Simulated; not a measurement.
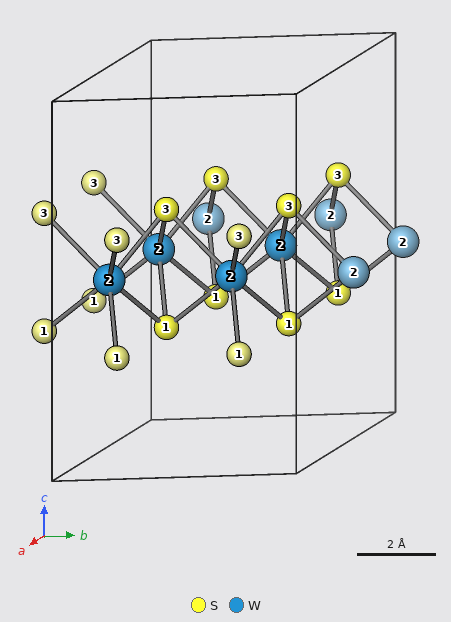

**Figure 1.** The starting structure (ball-and-stick view of the 2 × 2 repeat of the cell, with the vacuum cut short, seen slightly off an axis; neighbours outside the cell are drawn fainter; atoms are numbered from 1 in the order of the input). Near neighbours in the crystal (not all of them lie inside the picture): S has 3 W at 2.41 to 2.42 Å; W has 6 S at 2.41 to 2.42 Å.

**WS2: geometry relaxation**

WS2 (slab, 3 atoms in the cell), computed with DFT PBE+D3(BJ), scalar-relativistic, plane waves, PAW, no spin polarisation.

The structure derives from an entry of the Crystallography Open Database. Figures and captions count atoms from 1; the log counts them from 0 in places.

## Input
```yaml
crystal:
  lattice:
    - [3.1846574186, 0.0, 0.0]
    - [-1.5923287093, 2.7361053838, 0.0]
    - [0.0, 0.0, 32.2996392941]
  atoms:
    - { symbol: S, position: [0.3333333333, 0.6666666667, 0.451203879] }
    - { symbol: W, position: [0.6666666667, 0.3333333333, 0.5] }
    - { symbol: S, position: [0.3333333333, 0.6666666667, 0.548796121] }
  periodic: [true, true, false]
basis:
  ecutwfc: 420
kpoints:
  mp_grid: { grid: [12, 12, 1] }
hamiltonian:
  xc: pbe
  dispersion: d3bj
scf:
  occupations: { method: gaussian, width: 0.02 }
output:
  forces: true
  stress: true
  eigenvalues: true
  write_density: true
  write_potential: true
  elf: true
  volumetric_format: npy
relax:
  adjacent_minimum: "off"
  f_tol: 0.003
  max_steps: 40
```

Launched with:
```bash
dft run input.yaml --threads 1 --pin off --max-ram 2560MiB --backend cpu --events-out ev --progress --plain --runs-dir out
```

## Log
```
Warning: output.stress: scf.convergence.dr2_threshold = 9e-9 eV (the default of a walk held to its f_tol) is looser than the 3e-10 eV advised for a printed stress (1e-10 eV for each atom of the cell: 3). What an SCF threshold leaves in a stress goes as its square root, and in the free energy as the threshold itself, and one threshold admits the most on a small cell: of the crystals measured, under no hybrid functional and no lock of the moments, on runs that ended without the residual-converged pass, on stresses that held no estimate of that error, the worst erred by over 100 MPa in a component at 1e-7 eV an atom and by under 5 at 1e-10. Every solve of this run answers to scf.convergence.dr2_threshold, and the tensor of one is reported: a single SCF on the reported geometry and on this run's grids (its basis.xc_grid and basis.ecutrho_ratio typed), with scf.convergence.dr2_threshold at 3e-10 eV or tighter, prints it and tightens no other solve. Else set scf.convergence.dr2_threshold to 3e-10 eV or tighter. The threshold is an SCF's pass mark: one that does not reach it within its budget of iterations ends unconverged, or closes short of it on a stop that the run arms, and scf.convergence.dr2_threshold's page says what that costs each kind of run
Engine: dft, x86_64-unknown-linux-gnu
Pseudopotentials: kind: paw
Pseudopotential: S, paw, valence charge 6, recommended cutoff 420 eV (normal), S.paw
Pseudopotential: W, paw, valence charge 14, recommended cutoff 420 eV (normal), W.paw
Functional definition: PBE
  parameter kappa = 0.804
  parameter beta = 0.06672455060314922
  exchange = pbe_x(kappa = kappa, mu = beta*pi^2/3)
  correlation = pbe_c(beta = beta)
Crystal: 3 atoms, lattice volume = 281.445 Å³
Basis set: ecut = 420 eV, 5495 PW (Γ), exchange–correlation on 48×48×432 points (8 copies of the dense FFT grid, shifted against one another)
Bands: 17, of which v1, the nominal top of the filled ones, is band 13 counted from 1 (12 counted from 0)
Symmetry: 4 space group operations
Space group: Amm2 (ITA 38), of the structure as read, at distance tolerance 6.6e-5 Å
k-points: 43 of 144 (time reversal used)
Non-local potential: S, projectors of the file, l = 0: 2, l = 1: 2, l = 2: 2
Non-local potential: W, projectors of the file, l = 0: 3, l = 1: 2, l = 2: 2, l = 3: 1
PAW form: soft (Blöchl's): semilocal exchange-correlation on the pseudo side does not see the compensation charge
PAW one-centre angular grid: S, 110 points (default); XC on 64 Gauss nodes
PAW one-centre angular grid: W, 590 points (default); XC on 64 Gauss nodes
Initial density: superposition of atomic densities (neutral atoms: chi_scale 0, normalization atom), corrected by the library's trained network
Initial wavefunctions: pseudopotential atomic-orbital guess
Functional: x = pbe(κ = 0.804, μ = 0.2195149727645171), c = pbe(β = 0.06672455060314922)
SCF iter   1: F=—  HF=-12192.348646 eV  |F-HF|=—  |Δ(HF+E_count)|=         —  Δρ=2.51e-3  dr2=2.20e-2  ethr=1.77e-3  ⟨swp⟩=17.0  Hψ=7742  notcnv=0
preconditioner: auto → Resta (q_TF=auto, 1.834 Å⁻¹)  ε∞=2.2  [insulator: Δε(μ)=1.878 eV  Ē_g=8.694 eV  σ=0.020 eV  W_gap=1.00  n_scr=18 (ndim 8)  ℏωp=9.4 eV  f_vac=0.780  D(μ)=0.00/eV (n_scr^D=0)  ε∞_Penn≈2.2  vacuum switching on, ρ_ref=5.5e-3 e/Å³]
SCF iter   2: F=—  HF=-12192.354539 eV  |F-HF|=—  |Δ(HF+E_count)|=   5.89e-3  Δρ=1.73e-3  dr2=1.51e-2  ethr=8.45e-5  ⟨swp⟩=4.7  Hψ=2423  notcnv=0
SCF iter   3: F=—  HF=-12192.353354 eV  |F-HF|=—  |Δ(HF+E_count)|=   1.18e-3  Δρ=9.62e-4  dr2=1.12e-3  ethr=5.81e-5  ⟨swp⟩=3.3  Hψ=1405  notcnv=0
SCF iter   4: F=—  HF=-12192.355440 eV  |F-HF|=—  |Δ(HF+E_count)|=   2.09e-3  Δρ=1.55e-4  dr2=4.59e-5  ethr=4.30e-6  ⟨swp⟩=3.8  Hψ=1959  notcnv=0
SCF iter   5: F=—  HF=-12192.355436 eV  |F-HF|=—  |Δ(HF+E_count)|=   3.45e-6  Δρ=3.89e-5  dr2=3.56e-6  ethr=1.77e-7  ⟨swp⟩=3.4  Hψ=1639  notcnv=0
SCF iter   6: F=—  HF=-12192.355438 eV  |F-HF|=—  |Δ(HF+E_count)|=   1.15e-6  Δρ=9.25e-6  dr2=2.87e-7  ethr=1.37e-8  ⟨swp⟩=3.0  Hψ=1556  notcnv=0
SCF iter   7: F=-12192.355438 eV  HF=-12192.355438 eV  |F-HF|=9.40e-9  |Δ(HF+E_count)|=   1.97e-7  Δρ=1.57e-6  dr2=1.08e-8  ethr=8.65e-10  ⟨swp⟩=20.9  Hψ=9179  notcnv=0
SCF 1 converged in 7 iterations: F = -12192.355438 eV  dr2 = 1.08e-8
  greatest PAW one-centre occupation: 1.000 electrons in one spin orbital (limit 2), on the W atom at site 1 (counted from 0), in its partial waves of l = 0
relax step   1: F+E_penalty+E_count = -12192.35543780 eV  Δ(F+E_penalty+E_count) = +0.000e0 eV  max|allowed force component| = 8.921e-2 eV/Å  Δτ_max = 0.0000 Å  (7 SCF iters, dr2 threshold 2.25e-7 eV, accepted)
Initial density: handed on by an earlier stage of this run
Initial wavefunctions: those handed on with the density
iter 1 solved again at ethr=1.25e-6 eV; its pass at ethr=3.10e-3 eV (dr2=3.24e-4 eV) is discarded
SCF iter   1: F=—  HF=-12192.355882 eV  |F-HF|=—  |Δ(HF+E_count)|=         —  Δρ=2.87e-4  dr2=3.26e-4  ethr=1.25e-6  ⟨swp⟩=3.1  Hψ=3344  notcnv=0
preconditioner: auto → Resta (q_TF=auto, 1.834 Å⁻¹)  ε∞=2.2  [insulator: Δε(μ)=1.853 eV  Ē_g=8.748 eV  σ=0.020 eV  W_gap=1.00  n_scr=18 (ndim 8)  ℏωp=9.4 eV  f_vac=0.781  D(μ)=0.00/eV (n_scr^D=0)  ε∞_Penn≈2.2  vacuum switching on, ρ_ref=5.5e-3 e/Å³]
SCF iter   2: F=—  HF=-12192.355814 eV  |F-HF|=—  |Δ(HF+E_count)|=   6.79e-5  Δρ=1.63e-4  dr2=1.88e-4  ethr=1.25e-6  ⟨swp⟩=2.5  Hψ=1184  notcnv=0
SCF iter   3: F=—  HF=-12192.355786 eV  |F-HF|=—  |Δ(HF+E_count)|=   2.89e-5  Δρ=9.14e-5  dr2=2.13e-5  ethr=7.24e-7  ⟨swp⟩=2.8  Hψ=1130  notcnv=0
SCF iter   4: F=—  HF=-12192.355782 eV  |F-HF|=—  |Δ(HF+E_count)|=   3.52e-6  Δρ=2.34e-5  dr2=1.41e-6  ethr=8.18e-8  ⟨swp⟩=3.2  Hψ=1407  notcnv=0
SCF iter   5: F=-12192.355782 eV  HF=-12192.355782 eV  |F-HF|=7.85e-9  |Δ(HF+E_count)|=   6.15e-8  Δρ=4.73e-6  dr2=4.59e-8  ethr=1.91e-9  ⟨swp⟩=21.0  Hψ=9361  notcnv=0
SCF 2 converged in 5 iterations: F = -12192.355782 eV  dr2 = 4.59e-8
relax step   2: F+E_penalty+E_count = -12192.35578194 eV  Δ(F+E_penalty+E_count) = -3.441e-4 eV  max|allowed force component| = 5.081e-2 eV/Å  Δτ_max = 0.0072 Å  (5 SCF iters, dr2 threshold 4.97e-7 eV, accepted)
SCF iter   1: F=—  HF=-12192.355965 eV  |F-HF|=—  |Δ(HF+E_count)|=         —  Δρ=9.96e-5  dr2=4.16e-5  ethr=1.52e-6  ⟨swp⟩=2.9  Hψ=2185  notcnv=0
preconditioner: auto → Resta (q_TF=auto, 1.834 Å⁻¹)  ε∞=2.2  [insulator: Δε(μ)=1.865 eV  Ē_g=8.741 eV  σ=0.020 eV  W_gap=1.00  n_scr=18 (ndim 8)  ℏωp=9.4 eV  f_vac=0.781  D(μ)=0.00/eV (n_scr^D=0)  ε∞_Penn≈2.2  vacuum switching on, ρ_ref=5.5e-3 e/Å³]
SCF iter   2: F=—  HF=-12192.355918 eV  |F-HF|=—  |Δ(HF+E_count)|=   4.68e-5  Δρ=5.84e-5  dr2=2.55e-5  ethr=1.60e-7  ⟨swp⟩=3.5  Hψ=1932  notcnv=0
SCF iter   3: F=—  HF=-12192.355914 eV  |F-HF|=—  |Δ(HF+E_count)|=   4.01e-6  Δρ=3.08e-5  dr2=2.30e-6  ethr=9.82e-8  ⟨swp⟩=2.6  Hψ=1051  notcnv=0
SCF iter   4: F=-12192.355914 eV  HF=-12192.355914 eV  |F-HF|=7.12e-8  |Δ(HF+E_count)|=   4.16e-7  Δρ=7.43e-6  dr2=1.45e-7  ethr=6.21e-10  ⟨swp⟩=18.0  Hψ=9773  notcnv=0
SCF 3 converged in 4 iterations: F = -12192.355914 eV  dr2 = 1.45e-7
relax step   3: F+E_penalty+E_count = -12192.35591358 eV  Δ(F+E_penalty+E_count) = -1.316e-4 eV  max|allowed force component| = 2.424e-3 eV/Å  Δτ_max = 0.0025 Å  (4 SCF iters, dr2 threshold 1.61e-7 eV, accepted)
iter 1 solved again at ethr=5.89e-10 eV; its pass at ethr=3.10e-3 eV (dr2=1.53e-7 eV) is discarded
SCF iter   1: F=—  HF=-12192.355947 eV  |F-HF|=—  |Δ(HF+E_count)|=         —  Δρ=7.56e-6  dr2=1.53e-7  ethr=5.89e-10  ⟨swp⟩=1.0  Hψ=2494  notcnv=0
preconditioner: auto → Resta (q_TF=auto, 1.834 Å⁻¹)  ε∞=2.2  [insulator: Δε(μ)=1.863 eV  Ē_g=8.740 eV  σ=0.020 eV  W_gap=1.00  n_scr=18 (ndim 8)  ℏωp=9.4 eV  f_vac=0.781  D(μ)=0.00/eV (n_scr^D=0)  ε∞_Penn≈2.2  vacuum switching on, ρ_ref=5.5e-3 e/Å³]
SCF iter   2: F=—  HF=-12192.355914 eV  |F-HF|=—  |Δ(HF+E_count)|=   3.32e-5  Δρ=4.12e-6  dr2=9.71e-8  ethr=5.89e-10  ⟨swp⟩=2.4  Hψ=1233  notcnv=0
SCF iter   3: F=—  HF=-12192.355914 eV  |F-HF|=—  |Δ(HF+E_count)|=   1.12e-8  Δρ=2.72e-6  dr2=1.91e-8  ethr=3.74e-10  ⟨swp⟩=3.0  Hψ=1257  notcnv=0
SCF iter   4: F=-12192.355914 eV  HF=-12192.355914 eV  |F-HF|=1.01e-9  |Δ(HF+E_count)|=  2.44e-10  Δρ=1.08e-6  dr2=3.28e-9  ethr=3.46e-11  ⟨swp⟩=15.7  Hψ=7394  notcnv=0
SCF 4 converged in 4 iterations: F = -12192.355914 eV  dr2 = 3.28e-9
relax step   4: F+E_penalty+E_count = -12192.35591364 eV  Δ(F+E_penalty+E_count) = -5.473e-8 eV  max|allowed force component| = 2.422e-3 eV/Å  Δτ_max = 0.0000 Å  (4 SCF iters, accepted)
```

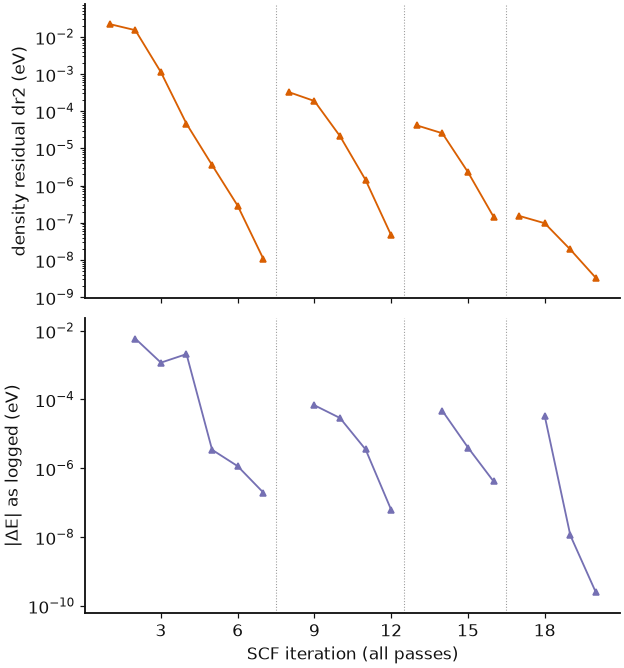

**Figure 2.** Convergence of the self-consistent field: density residual dr2 and size of the energy change against the SCF iteration. The dotted lines part the SCF passes of the relaxation: geometry steps, rejected trials and re-solves on a re-selected basis. The passes take 7, 5, 4 and 4 iterations.

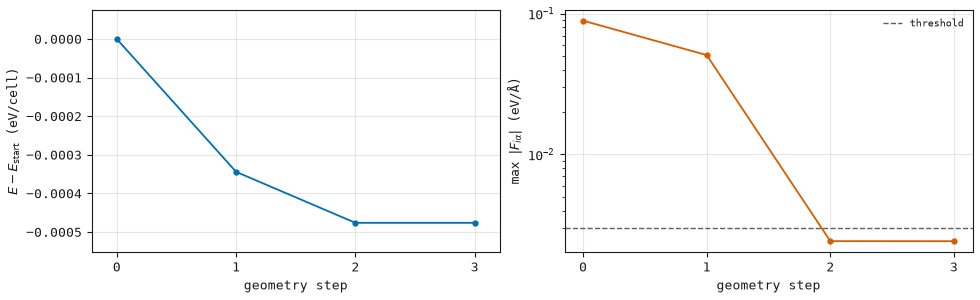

**Figure 3.** Progress of the relaxation, step by step (the first geometry is step 0 here and step 1 in the log). The largest moves, 0.005 Å, are those of S1 and S3. By element the largest moves are S 0.005 Å, W 0.002 Å. The cell stays as it was. Over 3 geometry steps the energy falls by 0.5 meV per cell of the calculation. The largest force component goes from 0.089 to 0.0024 eV/Å. (Atoms are counted from 1 in the order of the input.)

```
SCF converged after 4 iterations
Free energy (F): -12192.355914 eV
Harris-Foulkes:  -12192.355914 eV  (|F-HF|=1.01e-9)
Internal energy: -12192.355914 eV  (E = F + TS)
E sigma→0 (E₀):  -12192.355914 eV
Fermi energy:    -4.773198 eV
--- Per-component energies (eV) ---
  E_band       = -622.339452
  E_kinetic    = 665.852011
  E_local      = -48187.844703  (includes V_loc(G=0)·N_el)
  E_nonlocal   = 57.276455
  E_hartree    = 23696.087309
  E_xc         = -461.947580
  E_vxc        = -414.728512  (∫ρ·V_xc dr)
  E_paw        = -9763.105451  (= ΣΔE_a)
  E_vpaw       = -135.068827  (= ΣTr[D̂ρ^β])
  E_aug_tail   = -0.000060  (compensation charges beyond the density's cutoff)
  E_ewald      = 21802.248856
  E_disp       = -0.922750  (pairwise vdW)
  E_smearing   = -0.000000  (= −TS)
  E_closure    = -0.000000  (closes the sum)
  Σ components = -12192.355914   (vs F -12192.355914, Δ=0.00e0)
--- Forces (eV/Å), atoms counted from 1 ---
  atom   1  S     -0.00000000    -0.00121095    -0.00063264
  atom   2  W     -0.00000000     0.00242228     0.00000000
  atom   3  S     -0.00000000    -0.00121095     0.00063264
  max |Σ_I F_I| component: 3.84e-7 eV/Å
--- 2D stress c σ (N/m, compression-positive) ---
       -1.175770       0.000000       0.000000
        0.000000      -0.241584       0.000000
        0.000000       0.000000       0.000000
  P = ½ c Tr σ = -0.7087 N/m
--- Band table (eV; the first three rows and the last of 43) ---
  k-point 0: bands = ["-79.6460", "-43.9315", "-43.7745", "-43.7609", "-20.4950", "-18.8569", "-12.0780", "-8.5898", "-8.4959", "-7.8474", "-7.3308", "-7.2741", "-5.7839", "-2.8162", "-2.7690", "-2.6873", "-2.6062"]
  k-point 1: bands = ["-79.6447", "-43.9272", "-43.7850", "-43.7802", "-20.3783", "-18.8132", "-11.9382", "-8.8028", "-8.4752", "-8.2278", "-7.5165", "-7.0955", "-5.8348", "-2.8955", "-2.8795", "-2.7917", "-2.5979"]
  k-point 2: bands = ["-79.6414", "-43.9153", "-43.8501", "-43.7957", "-20.0459", "-18.6892", "-11.5623", "-9.5079", "-8.8688", "-8.1601", "-7.9484", "-7.0991", "-6.0801", "-3.3195", "-3.0147", "-2.8802", "-2.1000"]
  k-point 42: bands = ["-79.6286", "-44.0474", "-43.9113", "-43.8681", "-18.3898", "-18.0845", "-11.4048", "-10.9668", "-9.8439", "-9.2451", "-9.0435", "-7.6412", "-6.2778", "-3.2674", "-2.4276", "-2.2695", "-0.5654"]
--- Relaxed structure (4 steps of the walk, 4 accepted, 0 SCFs on fresh bases) ---
  F+E_penalty+E_count = -12192.35591364 eV   max|allowed force component| = 2.422e-3 eV/Å
  cell:  # Å, volume = 281.4448 Å³
    - [3.1846574186, 0.0, 0.0]
    - [-1.5923287093, 2.7361053838, 0.0]
    - [0.0, 0.0, 32.2996392941]
  atoms:
    - { symbol: S, position: [0.33318237654299526, 0.666364753085991, 0.45134546781677864] }
    - { symbol: W, position: [0.6669685802640088, 0.33393716052801786, 0.49999999999999994] }
    - { symbol: S, position: [0.33318237654299526, 0.666364753085991, 0.5486545321832212] }
```

## Trajectory as extended XYZ (Å, eV, eV/Å), 4 frames, from step=1 to step=4
```
3
Lattice="3.1847 0.0000 0.0000 -1.5923 2.7361 0.0000 0.0000 0.0000 32.2996" Properties=species:S:1:pos:R:3:forces:R:3 step=1 energy=-12192.35544
S     0.0000    1.8241   14.5737    0.0000  -0.0269   0.0892
W     1.5923    0.9120   16.1498    0.0000   0.0537   0.0000
S     0.0000    1.8241   17.7259    0.0000  -0.0269  -0.0892
3
Lattice="3.1847 0.0000 0.0000 -1.5923 2.7361 0.0000 0.0000 0.0000 32.2996" Properties=species:S:1:pos:R:3:forces:R:3 step=2 energy=-12192.35578
S     0.0000    1.8230   14.5808    0.0000   0.0048  -0.0508
W     1.5923    0.9141   16.1498    0.0000  -0.0097   0.0000
S     0.0000    1.8230   17.7188    0.0000   0.0048   0.0508
3
Lattice="3.1847 0.0000 0.0000 -1.5923 2.7361 0.0000 0.0000 0.0000 32.2996" Properties=species:S:1:pos:R:3:forces:R:3 step=3 energy=-12192.35591
S     0.0000    1.8232   14.5783    0.0000  -0.0012  -0.0008
W     1.5923    0.9137   16.1498    0.0000   0.0024   0.0000
S     0.0000    1.8232   17.7213    0.0000  -0.0012   0.0008
3
Lattice="3.1847 0.0000 0.0000 -1.5923 2.7361 0.0000 0.0000 0.0000 32.2996" Properties=species:S:1:pos:R:3:forces:R:3 step=4 energy=-12192.35591
S     0.0000    1.8232   14.5783    0.0000  -0.0012  -0.0006
W     1.5923    0.9137   16.1498    0.0000   0.0024   0.0000
S     0.0000    1.8232   17.7213    0.0000  -0.0012   0.0006
```

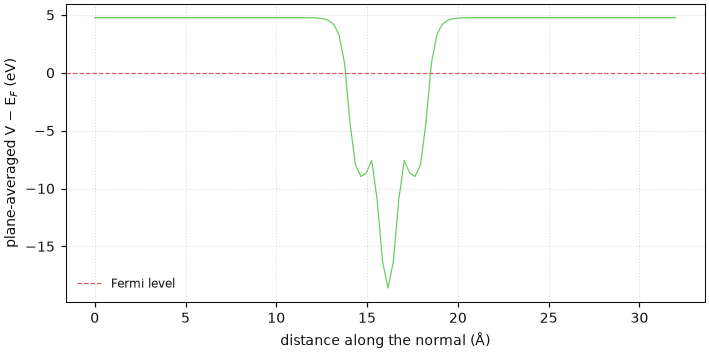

**Figure 4.** Plane average of the electrostatic potential energy of an electron across the cell, from the Fermi level. The vacuum level lies 4.77 eV above the Fermi level.

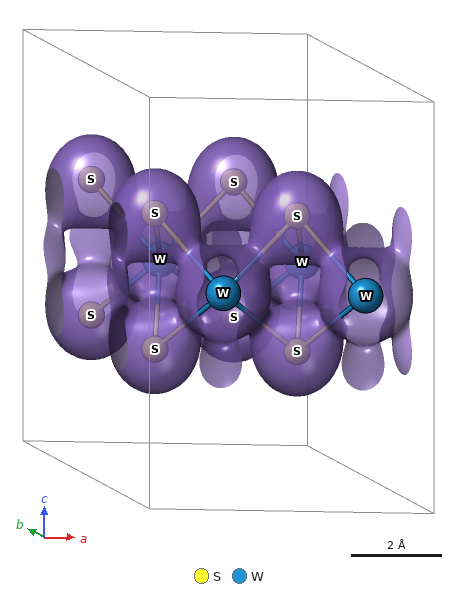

**Figure 5.** Isosurface of the valence electron density at 0.5 e/Å³ (purple), seen at an oblique angle. Sticks mark near contacts. At this value the density is joined into sheets; it holds about 70 % of the electrons treated as valence (semicore included). On the grid the lowest density along these lines, outside the cores, is 0.63 e/Å³ (W–S, 2.41 Å). In a PAW calculation such maps are meaningful between the atoms, not at the nuclei.

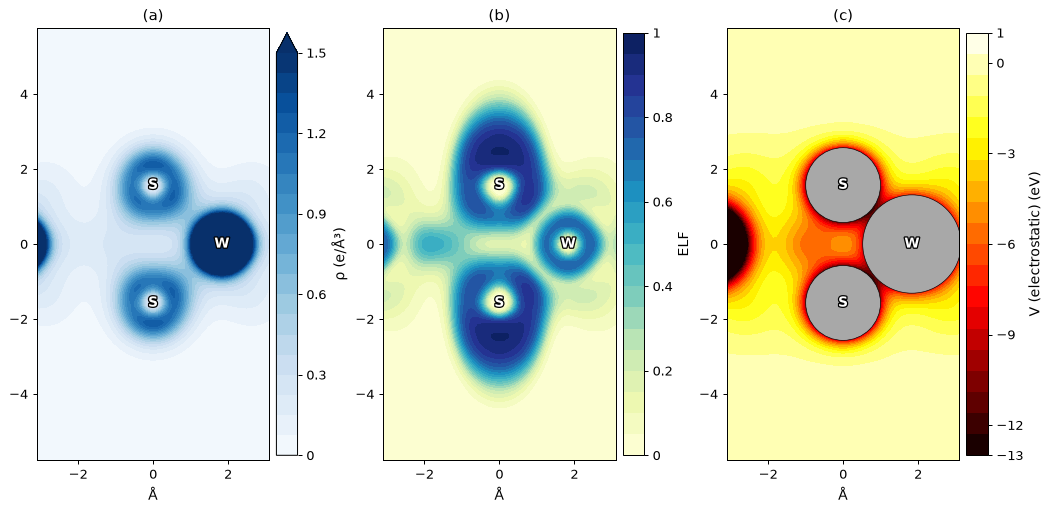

**Figure 6.** (a) valence pseudo-density; (b) electron localisation function; (c) electrostatic potential energy of an electron on the (110) plane of the calculation cell, a cut from vacuum to vacuum. Grey discs, where drawn, cover atomic cores. The section cuts through S and W sites. W–S (2.41 Å): the density is about 0.62 e/Å³ at the midpoint; the ELF is about 0.50 at the midpoint. The density dies away to nearly zero in the vacuum. The strong features right at W lie inside the PAW spheres (semicore, d or f shells) and say nothing about bonding.

## Summary

- outcome: converged
- electrons treated: 26
- free energy: −12192.3559 eV
- vacuum level above the Fermi level, top face: 4.77 eV
- vacuum level above the Fermi level, bottom face: 4.77 eV
- Fermi energy: −4.773 eV
- gap on the k-point mesh: 1.86 eV
- final volume: 281.44 Å³
- vacuum level above the Fermi level (upper face): 4.77 eV
- largest force (length of the vector) at the end: 0.002 eV/Å
- hardware: 1 thread of Intel Xeon @ 2.90GHz (Ice Lake), 192 GiB of memory available, shared host
- wall time: 80 s
- peak memory: 0.61 GiB

## Notes

Warnings of the run: the SCF threshold is looser than advised for the printed stress. Spin–orbit coupling is left out, which matters for W.
